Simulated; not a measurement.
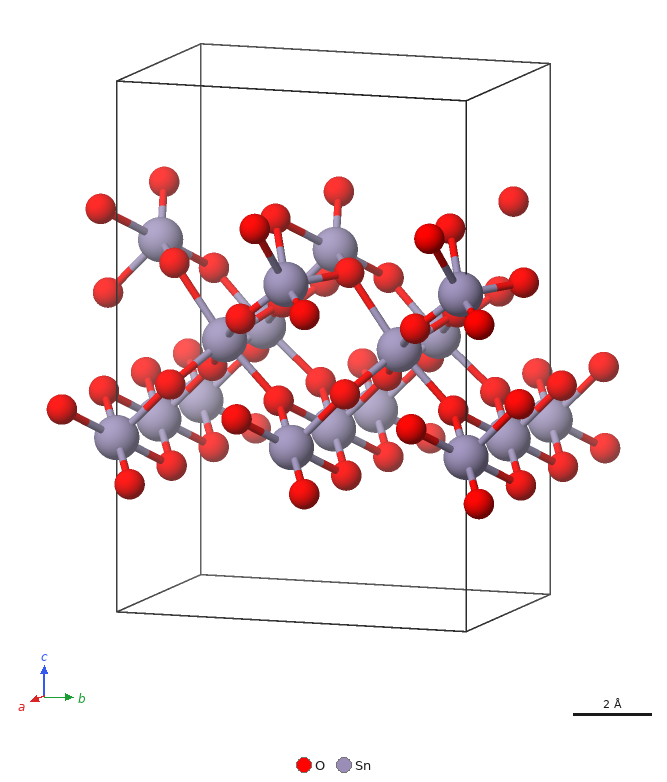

Fig. 1: The starting structure (ball-and-stick view of the 1 × 2 repeat of the cell, with the vacuum cut short, seen slightly off an axis; bonded neighbours outside the cell are drawn too). An atom can appear more than once, as a periodic image.

## Geometry relaxation of SnO₂ (part 1 of 3)

- system: SnO₂ (slab, 18 atoms in the cell)
- method: DFT PBEsol, scalar-relativistic, plane waves, PAW, no spin polarisation

The structure derives from an entry of the Crystallography Open Database. The input holds or restrains some coordinates. It belongs to a series of runs on one base structure; here: upper atoms moved at random (sigma 0.25 Å), then relaxed.

**The input**
```yaml
crystal:
  lattice:
    - [6.4241368321, 0.0, 0.0]
    - [0.0, 4.7689689447, 0.0]
    - [0.0, 0.0, 21.616691613]
  atoms:
    - { symbol: O, position: [0.25, 0.1937234956, 0.34695411] }
    - { symbol: O, position: [0.75, 0.1937234956, 0.34695411] }
    - { symbol: Sn, position: [0.0, 0.0, 0.3896924416] }
    - { symbol: Sn, position: [0.5, 0.0, 0.3896924416] }
    - { symbol: O, position: [0.25, 0.8062765044, 0.4324307732] }
    - { symbol: O, position: [0.75, 0.8062765044, 0.4324307732] }
    - { symbol: O, position: [0.0, 0.3062765044, 0.4572616684] }
    - { symbol: O, position: [0.5, 0.3062765044, 0.4572616684] }
    - { symbol: Sn, position: [0.2550025516, 0.4817362102, 0.4959739164] }
    - { symbol: Sn, position: [0.7542828784, 0.4992224004, 0.5024391653] }
    - { symbol: O, position: [0.0009334391, 0.7087687474, 0.5412204034] }
    - { symbol: O, position: [0.5042002938, 0.7112759467, 0.5387003644] }
    - { symbol: O, position: [0.2067961641, 0.1743920455, 0.5606229013] }
    - { symbol: O, position: [0.7488941264, 0.2093621805, 0.5913262892] }
    - { symbol: Sn, position: [-0.0127693956, -0.0374606142, 0.5851053483] }
    - { symbol: Sn, position: [0.5037009856, 0.0120996032, 0.6060133827] }
    - { symbol: O, position: [0.2402986091, 0.9057158769, 0.6625500655] }
    - { symbol: O, position: [0.7703717036, 0.7976133063, 0.652420927] }
basis:
  ecutwfc: 420
kpoints:
  mp_grid: { grid: [4, 6, 1] }
hamiltonian:
  xc: pbesol
scf:
  occupations: { method: gaussian, width: 0.05 }
output:
  forces: true
  eigenvalues: true
  write_density: true
  write_potential: true
  elf: true
  volumetric_format: npy
relax:
  adjacent_minimum: "off"
  f_tol: 0.02
  max_steps: 90
  constraints: [{ sites: [0, 1, 2, 3, 4, 5, 6, 7] }]
efield:
  axis: 3
  dipole_correction: true
  ramp_width: 0.04
```

Machine: 4 threads of AMD EPYC (Zen 3), 32 GiB of memory available, shared host.

Launch command:
```bash
dft run input.yaml --threads 4 --pin off --max-ram 10240MiB --backend cpu --events-out ev --progress --plain --runs-dir out
```

**What the program printed**
```
Engine: dft, x86_64-unknown-linux-gnu
Pseudopotentials: kind: paw
Pseudopotential: O, paw, valence charge 6, recommended cutoff 420 eV (normal), O.paw
Pseudopotential: Sn, paw, valence charge 14, recommended cutoff 420 eV (normal), Sn.paw
Functional definition: PBEsol
  exchange = pbesol_x
  correlation = pbesol_c
Crystal: 18 atoms, lattice volume = 662.260 Å³
Basis set: ecut = 420 eV, 12895 PW (Γ), exchange–correlation on 90×64×300 points (8 copies of the dense FFT grid, shifted against one another)
Bands: 96, of which v1, the nominal top of the filled ones, is band 78 counted from 1 (77 counted from 0)
Symmetry: 1 space group operations
Space group: P1 (ITA 1), of the structure as read, at distance tolerance 8.7e-5 Å
k-points: 14 of 24 (time reversal used)
Non-local potential: O, projectors of the file, l = 0: 2, l = 1: 2, l = 2: 1
Non-local potential: Sn, projectors of the file, l = 0: 2, l = 1: 2, l = 2: 2, l = 3: 2
PAW form: soft (Blöchl's): semilocal exchange-correlation on the pseudo side does not see the compensation charge
PAW frozen core: O, regenerated for the run's functional, and the local potential with it (the file was generated under x = pbe(κ = 0.804, μ = 0.2195149727645171), c = pbe(β = 0.06672455060314922))
PAW frozen core: Sn, regenerated for the run's functional, and the local potential with it (the file was generated under x = pbe(κ = 0.804, μ = 0.2195149727645171), c = pbe(β = 0.06672455060314922))
PAW one-centre angular grid: O, 110 points (default); XC on 64 Gauss nodes
PAW one-centre angular grid: Sn, 590 points (default); XC on 64 Gauss nodes
Initial density: superposition of atomic densities (neutral atoms: chi_scale 0, normalization atom), corrected by the library's trained network
Initial wavefunctions: pseudopotential atomic-orbital guess
Functional: x = pbesol(κ = 0.804, μ = 0.12345679012345678), c = pbesol(β = 0.046)
SCF iter   1: F=—  HF=-42415.029927 eV  |F-HF|=—  |Δ(HF+E_count)|=         —  Δρ=1.01e-2  dr2=1.01e0  ethr=1.77e-3  p=-0.294 e·Å  D=-8.04e-2 V/Å  ΔV_dip=1.74 eV  dr2_dipole=2.20e-1  V_vac-E_F(+/−)=7.91/6.17 eV  ⟨swp⟩=7.9  Hψ=6664  notcnv=0  defer=49
efield: sawtooth ramp at fractional position 0.9848 (placed from the atoms, in the widest stretch of the axis that holds none; the zero of the levels goes with the place), width 0.0400; the density the first Hamiltonian is built on has a dipole p = -0.294 e·Å; the dipole correction subtracts the counter field D = -8.04e-2 V/Å, which shifts the + side's vacuum level by +1.74 eV against the − side's; the planar-averaged density in the ramp window peaks in size at 7.8e-6 e/Å³
preconditioner: auto → LDOS  [insulator: Δε(μ)=0.117 eV  Ē_g=18.024 eV  σ=0.050 eV  W_gap=0.89  n_scr=112 (ndim 8)  ℏωp=18.0 eV  f_vac=0.619  D(μ)=0.87/eV (n_scr^D=2)  ε∞_Penn≈2.0  β→1.0]
SCF iter   2: F=—  HF=-42415.196803 eV  |F-HF|=—  |Δ(HF+E_count)|=   1.67e-1  Δρ=1.66e-2  dr2=2.28e0  ethr=6.45e-4  p=-0.454 e·Å  D=-1.24e-1 V/Å  ΔV_dip=2.68 eV  dr2_dipole=3.81e-1  V_vac-E_F(+/−)=8.24/5.56 eV  ⟨swp⟩=3.1  Hψ=2466  notcnv=0  defer=182
SCF iter   3: F=—  HF=-42414.870616 eV  |F-HF|=—  |Δ(HF+E_count)|=   3.26e-1  Δρ=4.68e-3  dr2=1.34e-1  ethr=6.45e-4  p=-0.407 e·Å  D=-1.11e-1 V/Å  ΔV_dip=2.40 eV  dr2_dipole=7.99e-3  V_vac-E_F(+/−)=8.17/5.77 eV  ⟨swp⟩=2.0  Hψ=2045  notcnv=0  defer=182
SCF iter   4: F=—  HF=-42414.845998 eV  |F-HF|=—  |Δ(HF+E_count)|=   2.46e-2  Δρ=1.03e-3  dr2=1.59e-2  ethr=8.56e-5  p=-0.403 e·Å  D=-1.10e-1 V/Å  ΔV_dip=2.38 eV  dr2_dipole=5.10e-3  V_vac-E_F(+/−)=8.17/5.79 eV  ⟨swp⟩=2.1  Hψ=1891  notcnv=0  defer=182
SCF iter   5: F=—  HF=-42414.844523 eV  |F-HF|=—  |Δ(HF+E_count)|=   1.47e-3  Δρ=4.98e-4  dr2=1.68e-3  ethr=1.02e-5  p=-0.414 e·Å  D=-1.13e-1 V/Å  ΔV_dip=2.45 eV  dr2_dipole=1.17e-4  V_vac-E_F(+/−)=8.20/5.75 eV  ⟨swp⟩=2.5  Hψ=2013  notcnv=0  defer=182
SCF iter   6: F=—  HF=-42414.844287 eV  |F-HF|=—  |Δ(HF+E_count)|=   2.36e-4  Δρ=3.25e-4  dr2=9.63e-4  ethr=1.08e-6  p=-0.415 e·Å  D=-1.13e-1 V/Å  ΔV_dip=2.45 eV  dr2_dipole=1.48e-4  V_vac-E_F(+/−)=8.20/5.75 eV  ⟨swp⟩=2.0  Hψ=1665  notcnv=0  defer=182
SCF iter   7: F=—  HF=-42414.844263 eV  |F-HF|=—  |Δ(HF+E_count)|=   2.36e-5  Δρ=1.58e-4  dr2=1.78e-4  ethr=6.17e-7  p=-0.415 e·Å  D=-1.13e-1 V/Å  ΔV_dip=2.45 eV  dr2_dipole=1.01e-6  V_vac-E_F(+/−)=8.21/5.76 eV  ⟨swp⟩=1.1  Hψ=1191  notcnv=0  defer=182
SCF iter   8: F=—  HF=-42414.844287 eV  |F-HF|=—  |Δ(HF+E_count)|=   2.37e-5  Δρ=1.01e-4  dr2=7.92e-5  ethr=1.14e-7  p=-0.415 e·Å  D=-1.13e-1 V/Å  ΔV_dip=2.45 eV  dr2_dipole=3.89e-7  V_vac-E_F(+/−)=8.21/5.76 eV  ⟨swp⟩=2.2  Hψ=1606  notcnv=0  defer=182
SCF iter   9: F=—  HF=-42414.844333 eV  |F-HF|=—  |Δ(HF+E_count)|=   4.59e-5  Δρ=6.24e-5  dr2=3.27e-5  ethr=5.08e-8  p=-0.415 e·Å  D=-1.14e-1 V/Å  ΔV_dip=2.45 eV  dr2_dipole=9.92e-7  V_vac-E_F(+/−)=8.21/5.76 eV  ⟨swp⟩=1.2  Hψ=1319  notcnv=0  defer=182
SCF iter  10: F=—  HF=-42414.844351 eV  |F-HF|=—  |Δ(HF+E_count)|=   1.79e-5  Δρ=3.72e-5  dr2=1.15e-5  ethr=2.10e-8  p=-0.416 e·Å  D=-1.14e-1 V/Å  ΔV_dip=2.46 eV  dr2_dipole=5.92e-8  V_vac-E_F(+/−)=8.21/5.76 eV  ⟨swp⟩=2.0  Hψ=1462  notcnv=0  defer=182
SCF iter  11: F=-42414.844360 eV  HF=-42414.844358 eV  |F-HF|=2.42e-6  |Δ(HF+E_count)|=   7.35e-6  Δρ=1.84e-5  dr2=2.78e-6  ethr=6.41e-9  p=-0.416 e·Å  D=-1.14e-1 V/Å  ΔV_dip=2.46 eV  dr2_dipole=2.65e-8  V_vac-E_F(+/−)=8.21/5.76 eV  ⟨swp⟩=30.6  Hψ=16017  notcnv=0
SCF 1 converged in 11 iterations: F = -42414.844360 eV  dr2 = 2.78e-6
  greatest PAW one-centre occupation: 0.997 electrons in one spin orbital (limit 2), on the Sn atom at site 14 (counted from 0), in its partial waves of l = 2
relax step   1: F+E_penalty+E_count = -42414.84436032 eV  Δ(F+E_penalty+E_count) = +0.000e0 eV  max|allowed force component| = 2.334e1 eV/Å  Δτ_max = 0.0000 Å  (11 SCF iters, dr2 threshold 1.00e-5 eV, accepted)
Initial density: handed on by an earlier stage of this run
Initial wavefunctions: those handed on with the density
iter 1 solved again at ethr=5.53e-4 eV; its pass at ethr=3.10e-3 eV (dr2=8.62e-1 eV) is discarded
SCF iter   1: F=—  HF=-42421.763290 eV  |F-HF|=—  |Δ(HF+E_count)|=         —  Δρ=1.28e-2  dr2=8.65e-1  ethr=5.53e-4  p=-0.416 e·Å  D=-1.14e-1 V/Å  ΔV_dip=2.46 eV  dr2_dipole=6.87e-3  V_vac-E_F(+/−)=8.61/6.15 eV  ⟨swp⟩=1.5  Hψ=5675  notcnv=0  defer=166
efield: sawtooth ramp at fractional position 0.9848 (handed on by an earlier solve), width 0.0400; the density the first Hamiltonian is built on has a dipole p = -0.416 e·Å; the dipole correction subtracts the counter field D = -1.14e-1 V/Å, which shifts the + side's vacuum level by +2.46 eV against the − side's; the planar-averaged density in the ramp window peaks in size at 3.4e-6 e/Å³
preconditioner: auto → Resta (q_TF=auto, 2.144 Å⁻¹)  ε∞=2.0  [insulator: Δε(μ)=0.276 eV  Ē_g=18.095 eV  σ=0.050 eV  W_gap=1.00  n_scr=112 (ndim 8)  ℏωp=18.0 eV  f_vac=0.616  D(μ)=0.00/eV (n_scr^D=0)  ε∞_Penn≈2.0  vacuum switching on, ρ_ref=2.4e-2 e/Å³]
SCF iter   2: F=—  HF=-42421.496482 eV  |F-HF|=—  |Δ(HF+E_count)|=   2.67e-1  Δρ=5.43e-3  dr2=1.47e-1  ethr=5.53e-4  p=-0.344 e·Å  D=-9.41e-2 V/Å  ΔV_dip=2.03 eV  dr2_dipole=2.71e-3  V_vac-E_F(+/−)=8.10/6.06 eV  ⟨swp⟩=2.9  Hψ=2338  notcnv=0  defer=166
SCF iter   3: F=—  HF=-42421.475995 eV  |F-HF|=—  |Δ(HF+E_count)|=   2.05e-2  Δρ=4.18e-3  dr2=9.80e-2  ethr=9.41e-5  p=-0.296 e·Å  D=-8.10e-2 V/Å  ΔV_dip=1.75 eV  dr2_dipole=3.23e-3  V_vac-E_F(+/−)=7.89/6.14 eV  ⟨swp⟩=2.4  Hψ=2135  notcnv=0  defer=185
SCF iter   4: F=—  HF=-42421.461917 eV  |F-HF|=—  |Δ(HF+E_count)|=   1.41e-2  Δρ=1.72e-3  dr2=2.02e-2  ethr=6.28e-5  p=-0.321 e·Å  D=-8.78e-2 V/Å  ΔV_dip=1.90 eV  dr2_dipole=1.90e-3  V_vac-E_F(+/−)=7.92/6.02 eV  ⟨swp⟩=2.6  Hψ=1797  notcnv=0  defer=184
SCF iter   5: F=—  HF=-42421.459449 eV  |F-HF|=—  |Δ(HF+E_count)|=   2.47e-3  Δρ=6.54e-4  dr2=2.59e-3  ethr=1.30e-5  p=-0.302 e·Å  D=-8.26e-2 V/Å  ΔV_dip=1.78 eV  dr2_dipole=5.15e-5  V_vac-E_F(+/−)=7.86/6.07 eV  ⟨swp⟩=2.3  Hψ=2077  notcnv=0  defer=184
SCF iter   6: F=—  HF=-42421.459368 eV  |F-HF|=—  |Δ(HF+E_count)|=   8.16e-5  Δρ=2.82e-4  dr2=5.20e-4  ethr=1.66e-6  p=-0.302 e·Å  D=-8.25e-2 V/Å  ΔV_dip=1.78 eV  dr2_dipole=3.10e-5  V_vac-E_F(+/−)=7.86/6.07 eV  ⟨swp⟩=3.0  Hψ=1811  notcnv=0  defer=184
SCF iter   7: F=—  HF=-42421.459354 eV  |F-HF|=—  |Δ(HF+E_count)|=   1.39e-5  Δρ=1.23e-4  dr2=8.47e-5  ethr=6.41e-8  p=-0.304 e·Å  D=-8.31e-2 V/Å  ΔV_dip=1.80 eV  dr2_dipole=2.31e-6  V_vac-E_F(+/−)=7.86/6.06 eV  ⟨swp⟩=28.3  Hψ=17755  notcnv=0
SCF iter   8: F=-42421.459360 eV  HF=-42421.459369 eV  |F-HF|=8.19e-6  |Δ(HF+E_count)|=   1.49e-5  Δρ=5.99e-5  dr2=2.35e-5  ethr=5.43e-8  p=-0.304 e·Å  D=-8.31e-2 V/Å  ΔV_dip=1.80 eV  dr2_dipole=1.67e-7  V_vac-E_F(+/−)=7.86/6.06 eV  ⟨swp⟩=19.2  Hψ=15594  notcnv=0
SCF 2 converged in 8 iterations: F = -42421.459360 eV  dr2 = 2.35e-5
[... from here on the iterations of each SCF are left out, up to the last one ...]
relax step   2: F+E_penalty+E_count = -42421.45936043 eV  Δ(F+E_penalty+E_count) = -6.615e0 eV  max|allowed force component| = 8.719e0 eV/Å  Δτ_max = 0.1946 Å  (8 SCF iters, dr2 threshold 1.00e-4 eV, accepted)
efield: sawtooth ramp at fractional position 0.9848 (handed on by an earlier solve), width 0.0400; the density the first Hamiltonian is built on has a dipole p = -0.304 e·Å; the dipole correction subtracts the counter field D = -8.31e-2 V/Å, which shifts the + side's vacuum level by +1.80 eV against the − side's; the planar-averaged density in the ramp window peaks in size at 3.6e-6 e/Å³
preconditioner: auto → Resta (q_TF=auto, 2.144 Å⁻¹)  ε∞=2.0  [insulator: Δε(μ)=0.724 eV  Ē_g=18.076 eV  σ=0.050 eV  W_gap=1.00  n_scr=112 (ndim 8)  ℏωp=18.0 eV  f_vac=0.616  D(μ)=0.00/eV (n_scr^D=0)  ε∞_Penn≈2.0  vacuum switching on, ρ_ref=2.4e-2 e/Å³]
SCF 3 converged in 7 iterations: F = -42423.201940 eV  dr2 = 5.78e-5
relax step   3: F+E_penalty+E_count = -42423.20193990 eV  Δ(F+E_penalty+E_count) = -1.743e0 eV  max|allowed force component| = 2.113e0 eV/Å  Δτ_max = 0.1946 Å  (7 SCF iters, dr2 threshold 1.00e-4 eV, accepted)
efield: sawtooth ramp at fractional position 0.9848 (handed on by an earlier solve), width 0.0400; the density the first Hamiltonian is built on has a dipole p = -0.023 e·Å; the dipole correction subtracts the counter field D = -6.29e-3 V/Å, which shifts the + side's vacuum level by +0.14 eV against the − side's; the planar-averaged density in the ramp window peaks in size at 4.4e-6 e/Å³
preconditioner: auto → Resta (q_TF=auto, 2.144 Å⁻¹)  ε∞=2.0  [insulator: Δε(μ)=1.370 eV  Ē_g=17.986 eV  σ=0.050 eV  W_gap=1.00  n_scr=112 (ndim 8)  ℏωp=18.0 eV  f_vac=0.614  D(μ)=0.00/eV (n_scr^D=0)  ε∞_Penn≈2.0  vacuum switching on, ρ_ref=2.3e-2 e/Å³]
SCF 4 converged in 7 iterations: F = -42423.656408 eV  dr2 = 3.54e-5
relax step   4: F+E_penalty+E_count = -42423.65640755 eV  Δ(F+E_penalty+E_count) = -4.545e-1 eV  max|allowed force component| = 5.773e-1 eV/Å  Δτ_max = 0.1962 Å  (7 SCF iters, dr2 threshold 1.00e-4 eV, accepted)
efield: sawtooth ramp at fractional position 0.9848 (handed on by an earlier solve), width 0.0400; the density the first Hamiltonian is built on has a dipole p = -0.034 e·Å; the dipole correction subtracts the counter field D = -9.24e-3 V/Å, which shifts the + side's vacuum level by +0.20 eV against the − side's; the planar-averaged density in the ramp window peaks in size at 3.1e-6 e/Å³
preconditioner: auto → Resta (q_TF=auto, 2.144 Å⁻¹)  ε∞=2.0  [insulator: Δε(μ)=1.385 eV  Ē_g=17.997 eV  σ=0.050 eV  W_gap=1.00  n_scr=112 (ndim 8)  ℏωp=18.0 eV  f_vac=0.614  D(μ)=0.00/eV (n_scr^D=0)  ε∞_Penn≈2.0  vacuum switching on, ρ_ref=2.3e-2 e/Å³]
SCF 5 converged in 7 iterations: F = -42423.760711 eV  dr2 = 1.22e-5
relax step   5: F+E_penalty+E_count = -42423.76071127 eV  Δ(F+E_penalty+E_count) = -1.043e-1 eV  max|allowed force component| = 3.385e-1 eV/Å  Δτ_max = 0.2000 Å  (7 SCF iters, dr2 threshold 2.08e-5 eV, accepted)
efield: sawtooth ramp at fractional position 0.9848 (handed on by an earlier solve), width 0.0400; the density the first Hamiltonian is built on has a dipole p = -0.076 e·Å; the dipole correction subtracts the counter field D = -2.06e-2 V/Å, which shifts the + side's vacuum level by +0.45 eV against the − side's; the planar-averaged density in the ramp window peaks in size at 3.6e-6 e/Å³
preconditioner: auto → Resta (q_TF=auto, 2.144 Å⁻¹)  ε∞=2.0  [insulator: Δε(μ)=1.402 eV  Ē_g=17.995 eV  σ=0.050 eV  W_gap=1.00  n_scr=112 (ndim 8)  ℏωp=18.0 eV  f_vac=0.614  D(μ)=0.00/eV (n_scr^D=0)  ε∞_Penn≈2.0  vacuum switching on, ρ_ref=2.3e-2 e/Å³]
SCF 6 converged in 7 iterations: F = -42423.762508 eV  dr2 = 2.15e-6
  Residual-converged pass: ⟨swp⟩=1.1  Hψ=1401  notcnv=0  max |occ|·‖R‖ = 7.0e-9 eV (tolerance 1.0e-8 eV)  dr2=2.15e-6  dr2_onsite=9.23e-8  max |Δocc| = 3.6e-92
```

The PBEsol relaxation behind this (18 atoms in its input) took 4.4 min of wall time on 4 threads of AMD EPYC 7R43 (Zen 3). The machine was shared, so the time is rough. The program was a development build.
